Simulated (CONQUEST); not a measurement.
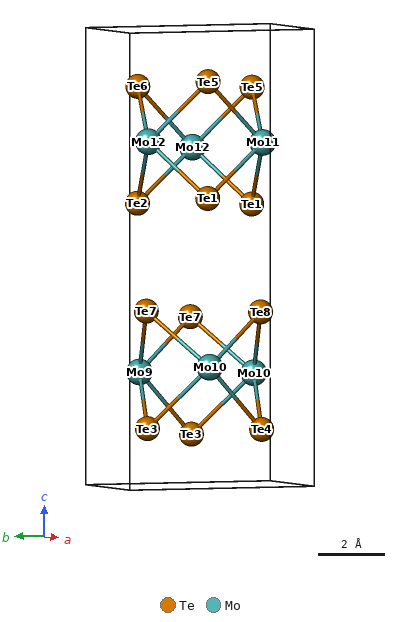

Fig. 1: The structure as given in the input (ball-and-stick view of the cell of the calculation, seen at an oblique angle; atoms are numbered from 1 in the order of the input). Near neighbours in the crystal (not all of them lie inside the picture): Te has 3 Mo at 2.63 to 2.77 Å; Mo has 6 Te at 2.63 to 2.77 Å.

## Run report: MoTe2, single-point calculation

- system: MoTe2 (P1, 12 atoms in the cell)
- method: Kohn-Sham DFT of a periodic cell, PBE, PseudoDojo NC PBE, no spin polarisation (CONQUEST 1.3)

The structure derives from an entry of the Crystallography Open Database. It belongs to a series of runs on one base structure; here: atoms moved at random by about 0.05 A.

What the program printed
```
Simulation cell dimensions:     6.6484 a0 x    11.5154 a0 x    26.4063 a0

      Atomic coordinates (a0)
         Atom         X         Y         Z  Species
            1    0.0594    3.9280   16.3875        1
            2    3.3836    9.6857   16.3875        1
            3    0.0155    7.6728    3.1654        1
            4    3.3397    1.9151    3.1654        1
            5    0.0235    3.8909   23.1360        1
            6    3.3477    9.6486   23.1360        1
            7    0.0169    7.7431    9.9541        1
            8    3.3411    1.9854    9.9541        1
            9    3.2726    9.5165    6.6309        2
           10    6.5968    3.7588    6.6309        2
           11    3.3040    1.8394   19.7394        2
           12    6.6282    7.5972   19.7394        2

         Monkhorst-Pack mesh:   4 x   3 x   1 gamma-centred
        This calculation includes non-local pseudopotentials,
         with a maximum core radius of      7.91802317

    Job title: Te2Mo
    Job to be run: static calculation

    Ground state search:
      Support functions represented with PAO basis
      1:1 PAO to SF mapping
      Non-spin-polarised electrons
      Solving for the K matrix using diagonalisation
      Using Fermi-Dirac smearing

    Integration grid size:     60 x   96 x  216

    Integration grid spacing:  0.111 a0 x 0.120 a0 x 0.122 a0

    Number of species:  2
    --------------------------------------------------------
    |   #  mass (au)  Charge (e)  SF Rad (a0)  NSF  Label  |
    --------------------------------------------------------
    |   1    127.600      16.000        7.091   18  Te     |
    |   2     95.940      14.000        8.069   19  Mo     |
    --------------------------------------------------------
          SCF tolerance:                 0.00000100
          SCF iterations:               100

    The functional used will be GGA PBE96

           radial cut-off to be used is taken to be max PAO cut-off radius for this species:    6.952265

           greatest ang. mom. for making density from PAOs:  2

           radial cut-off to be used is taken to be max PAO cut-off radius for this species:    7.918023

           greatest ang. mom. for making density from PAOs:  2
    Minimum blocs/proc is    19440. Maximum blocs/proc is    19440
    set_atom_dens: In set_atomic_density, electrons :     184.000000000000
 matrix_size & matrix_size_padH =          220         220

    Screened ion int: energy:    -847.416123092148 Ha

    new_SC_potl: Starting.  Tolerance:  0.10000E-05

    PulayMixSC: Starting Pulay mixing, A_up =  0.300 A_dn =  0.300
    PulayMixSC: Spin non-polarised calculation.
    PulayMixSC: with Kerker preconditioning, q0 =  0.300
          Harris-Foulkes Energy            :     -1120.016179164973892 Ha
          GroundState Energy (E-(1/2)TS)   :     -1120.016181122097350 Ha
          Free Energy (E-TS)               :     -1120.016183079221037 Ha
          DFT Total Energy                 :     -1119.611251973838080 Ha
          Total number of electrons        :       184.000000000010886
    PulayMixSC: Pulay iteration     1 residual:              0.13748E-02
          Harris-Foulkes Energy            :     -1119.962387545242564 Ha
          GroundState Energy (E-(1/2)TS)   :     -1119.962389536046658 Ha
          Free Energy (E-TS)               :     -1119.962391526850979 Ha
          DFT Total Energy                 :     -1119.803343908416537 Ha
          Total number of electrons        :       184.000054983843029
    PulayMixSC: Pulay iteration     2 residual:              0.95024E-03
          Harris-Foulkes Energy            :     -1119.921345864164323 Ha
          GroundState Energy (E-(1/2)TS)   :     -1119.921348501028433 Ha
          Free Energy (E-TS)               :     -1119.921351137892771 Ha
          DFT Total Energy                 :     -1119.884938170147279 Ha
          Total number of electrons        :       184.000167761098055
    PulayMixSC: Pulay iteration     3 residual:              0.32790E-03
          Harris-Foulkes Energy            :     -1119.917357434212363 Ha
          GroundState Energy (E-(1/2)TS)   :     -1119.917359748068748 Ha
          Free Energy (E-TS)               :     -1119.917362061925360 Ha
          DFT Total Energy                 :     -1119.903627006124452 Ha
          Total number of electrons        :       184.000176099501942
    PulayMixSC: Pulay iteration     4 residual:              0.28640E-03
          Harris-Foulkes Energy            :     -1119.913869213317412 Ha
          GroundState Energy (E-(1/2)TS)   :     -1119.913871800798461 Ha
          Free Energy (E-TS)               :     -1119.913874388279510 Ha
          DFT Total Energy                 :     -1119.901311666747915 Ha
          Total number of electrons        :       184.000207698178798
    PulayMixSC: Pulay iteration     5 residual:              0.11633E-03
          Harris-Foulkes Energy            :     -1119.912353124780111 Ha
          GroundState Energy (E-(1/2)TS)   :     -1119.912355520226356 Ha
          Free Energy (E-TS)               :     -1119.912357915672374 Ha
          DFT Total Energy                 :     -1119.910674373681104 Ha
          Total number of electrons        :       184.000174161208946
    PulayMixSC: Pulay iteration     6 residual:              0.43596E-04
          Harris-Foulkes Energy            :     -1119.912355168154591 Ha
          GroundState Energy (E-(1/2)TS)   :     -1119.912357538717743 Ha
          Free Energy (E-TS)               :     -1119.912359909280667 Ha
          DFT Total Energy                 :     -1119.909928734449750 Ha
          Total number of electrons        :       184.000182279288197
    PulayMixSC: Pulay iteration     7 residual:              0.58435E-04
          Harris-Foulkes Energy            :     -1119.912048467942441 Ha
          GroundState Energy (E-(1/2)TS)   :     -1119.912050657752388 Ha
          Free Energy (E-TS)               :     -1119.912052847562336 Ha
          DFT Total Energy                 :     -1119.911937437891993 Ha
          Total number of electrons        :       184.000188004024210
    PulayMixSC: Pulay iteration     8 residual:              0.16267E-04
          Harris-Foulkes Energy            :     -1119.912040986873308 Ha
          GroundState Energy (E-(1/2)TS)   :     -1119.912043172045514 Ha
          Free Energy (E-TS)               :     -1119.912045357217721 Ha
          DFT Total Energy                 :     -1119.911961441669519 Ha
          Total number of electrons        :       184.000186981904250
    PulayMixSC: Pulay iteration     9 residual:              0.14169E-04
          Harris-Foulkes Energy            :     -1119.912030685031141 Ha
          GroundState Energy (E-(1/2)TS)   :     -1119.912032855356983 Ha
          Free Energy (E-TS)               :     -1119.912035025683053 Ha
          DFT Total Energy                 :     -1119.912006429604389 Ha
          Total number of electrons        :       184.000186567329536
    PulayMixSC: Pulay iteration    10 residual:              0.10348E-04
          Harris-Foulkes Energy            :     -1119.912027957514056 Ha
          GroundState Energy (E-(1/2)TS)   :     -1119.912030109919442 Ha
          Free Energy (E-TS)               :     -1119.912032262324828 Ha
          DFT Total Energy                 :     -1119.912025630529115 Ha
          Total number of electrons        :       184.000181402893048
    PulayMixSC: Pulay iteration    11 residual:              0.52259E-05
          Harris-Foulkes Energy            :     -1119.912027890854461 Ha
          GroundState Energy (E-(1/2)TS)   :     -1119.912030040952459 Ha
          Free Energy (E-TS)               :     -1119.912032191050230 Ha
          DFT Total Energy                 :     -1119.912026033322945 Ha
          Total number of electrons        :       184.000182335838900
    PulayMixSC: Pulay iteration    12 residual:              0.45055E-05
          Harris-Foulkes Energy            :     -1119.912027552504014 Ha
          GroundState Energy (E-(1/2)TS)   :     -1119.912029699734376 Ha
          Free Energy (E-TS)               :     -1119.912031846964965 Ha
          DFT Total Energy                 :     -1119.912026844610864 Ha
          Total number of electrons        :       184.000186880415214
    PulayMixSC: Pulay iteration    13 residual:              0.15946E-05
          Harris-Foulkes Energy            :     -1119.912027557719966 Ha
          GroundState Energy (E-(1/2)TS)   :     -1119.912029707181546 Ha
          Free Energy (E-TS)               :     -1119.912031856642898 Ha
          DFT Total Energy                 :     -1119.912027026014584 Ha
          Total number of electrons        :       184.000186133302918
    PulayMixSC: Pulay iteration    14 residual:              0.12431E-05
          Harris-Foulkes Energy            :     -1119.912027635116374 Ha
          GroundState Energy (E-(1/2)TS)   :     -1119.912029789889175 Ha
          Free Energy (E-TS)               :     -1119.912031944661749 Ha
          DFT Total Energy                 :     -1119.912027199745353 Ha
          Total number of electrons        :       184.000184765781000
    PulayMixSC: Pulay iteration    15 residual:              0.65439E-06
    PulayMixSC: Reached SCF tolerance of  0.65439E-06 after     15 iterations
      | Number of electrons      =       184.000185
      |* band energy as 2Tr[K.H] =      -201.460944984714160 Ha
      |  screened ion-ion energy =      -847.416123092148155 Ha
      |  Ha correction           =         3.887610355142408 Ha
      |  XC correction           =       -74.922660461358404 Ha
      | GS Energy as E-(1/2)TS   =     -1119.912029789889175 Ha
      | Free Energy as E-TS      =     -1119.912031944661749 Ha
      |* Harris-Foulkes energy   =     -1119.912027635116374 Ha
      |* DFT total energy        =     -1119.912027199745353 Ha
      |  estimated accuracy      =        -0.000000435371021 Ha

    force: Forces on atoms (Ha/a0)
    force:  Atom   X              Y              Z
    force:     1  -0.0057695838  -0.0142145581  -0.0209100610
    force:     2  -0.0057695838  -0.0142145581  -0.0209100610
    force:     3  -0.0048511205  -0.0055397334  -0.0052866593
    force:     4  -0.0048511205  -0.0055397334  -0.0052866593
    force:     5  -0.0033820446  -0.0105793835   0.0142683753
    force:     6  -0.0033820446  -0.0105793835   0.0142683753
    force:     7  -0.0062433765  -0.0115295495   0.0231931154
    force:     8  -0.0062433765  -0.0115295495   0.0231931154
    force:     9   0.0111993521   0.0173201486  -0.0180905308
    force:    10   0.0111993521   0.0173201486  -0.0180905308
    force:    11   0.0090770675   0.0246008013   0.0067223249
    force:    12   0.0090770675   0.0246008013   0.0067223249

    force: Maximum force :        0.02460080(Ha/a0) on atom        12 in y direction
    force: Force Residual:        0.02337015 Ha/a0
    force: Total stress:         -5.59551120    -0.00265303    -0.08708532 GPa
                            -0.00265303    -6.43749111     0.18911019
                            -0.08708532     0.18911019    -8.43625817
    force: Average pressure:      6.82308683 GPa

    force: Finished force
    get_E_and_F: Change in energy during last step of electronic optimisation: -0.77396E-07

    BIBLIOGRAPHY: Please consider citing the following references in the conquest.bib file

    CONQUEST:         Bowler2002pt, Miyazaki2004, Nakata2020
    Basis:            Bowler2019
    DM:               Bowler:2006xr
    Pseudopotentials: Hamann2013, Bowler2019
    XC functional:    Perdew1996
```

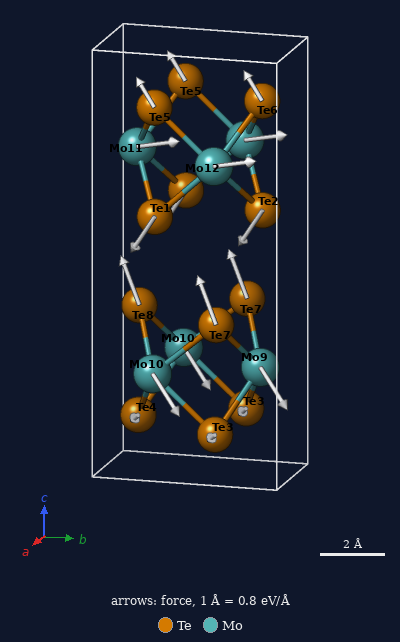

Fig. 2: Forces on the atoms as white arrows (ball-and-stick view of the cell of the calculation, seen slightly off an axis; atoms are numbered from 1 in the order of the input). The largest act on Mo9, Mo10 (1.41 eV/Å); Mo11, Mo12 (1.39 eV/Å); Te7, Te8 (1.37 eV/Å); Te1, Te2 (1.33 eV/Å), among others. The geometry is not a stationary point of this energy.

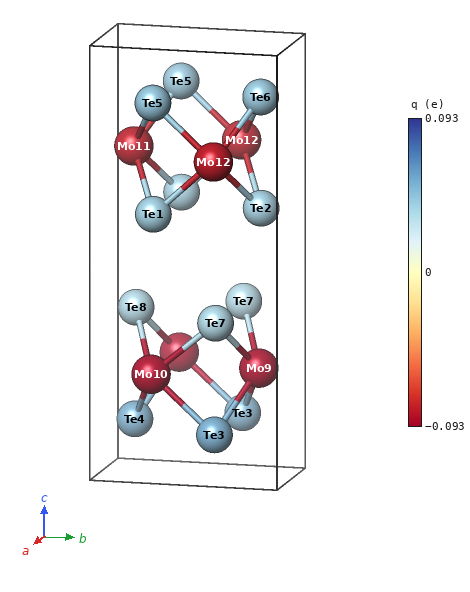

Fig. 3: Mulliken charges, as the colour of each atom (ball-and-stick view of the cell of the calculation, seen slightly off an axis; atoms are numbered from 1 in the order of the input). By element: Te +0.03 to +0.05 and Mo −0.09 to −0.08 e.

The run was set up as follows.

Input
```
IO.Title Te2Mo
IO.Coordinates coords.dat
IO.FractionalAtomicCoords T
IO.Iprint 2
IO.Iprint_init 1
General.NumberOfSpecies 2
General.PseudopotentialType hamann
AtomMove.TypeOfRun static
AtomMove.FullStress T
Grid.GridCutoff 300
DM.SolutionMethod diagon
Diag.MPMesh T
Diag.GammaCentred T
Diag.MPMeshX 4
Diag.MPMeshY 3
Diag.MPMeshZ 1
Diag.kT 0.00183747
minE.SCTolerance 1e-6
SC.MaxIters 100
IO.AtomChargeOutput T
SC.KerkerPreCondition T
SC.KerkerFactor 0.3
SC.LinearMixingFactor 0.3
%block ChemicalSpeciesLabel
1 127.600 Te
2 95.940 Mo
%endblock
```

Launched with:
```bash
Conquest
```

Key numbers

| quantity | value |
| --- | --- |
| outcome | converged |
| space group (tolerance 0.01 Å) | P1 (1) |
| electrons treated | 184 |
| free energy | −30474.3589 eV |
| Fermi energy | −4.332 eV |
| gap on the k-point mesh | 0.78 eV |
| pressure | 6.82 GPa |
| largest force (length of the vector) | 1.411 eV/Å |
| hardware | 1 thread of Intel Xeon @ 2.90GHz (Ice Lake), 192 GiB of memory available, shared host |
| wall time | 9.9 min |
| peak memory | 8.1 GiB |

Notes

The cell is under a pressure of 6.8 GPa at this level, so it is not at its volume of zero pressure.
